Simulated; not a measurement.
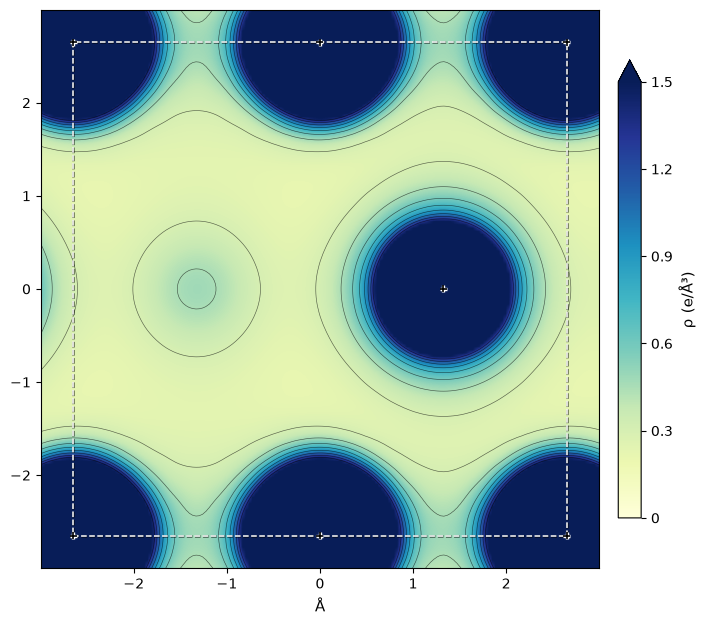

The valence electron density on a plane through atoms (crosses mark nuclei in the plane).

Theory: DFT PBE, scalar-relativistic, plane waves, PAW.

Candidates:
A. Ta₃Sb, a = 5.30 Å, b = 5.30 Å, c = 5.30 Å, α = 90.00°, β = 90.00°, γ = 90.00°. Space group Pm-3n.
B. Al₂Ru, a = 3.15 Å, b = 3.15 Å, c = 8.47 Å, α = 90.00°, β = 90.00°, γ = 90.00°. Space group I4/mmm; a cell that goes back to a database of computed crystals (as listed there, or changed since), not necessarily the ambient phase; computed without spin polarisation.
C. Co (slab), a = 2.49 Å, b = 4.03 Å, c = 20.04 Å, α = 90.00°, β = 90.00°, γ = 90.00°. Not relaxed (largest force 0.5 eV/Å); spin-polarised.

### Which candidate gave the map?

Candidate A: Ta₃Sb on the (100) plane of the conventional cell, which holds Ta and Sb. Ta–Ta (2.65 Å): ρ is about 0.48 e/Å³ halfway. Ta–Sb (2.96 Å): ρ is about 0.26 e/Å³ halfway.

Time and hardware: 3 timed runs behind this (inputs of 3 to 8 atoms) took 29 s to 6.5 min of wall time each, on 1 to 4 threads of Arm Neoverse N1 or Intel Xeon Platinum 8488C (Sapphire Rapids). The hosts were shared, so the times are rough. The program was a development build.
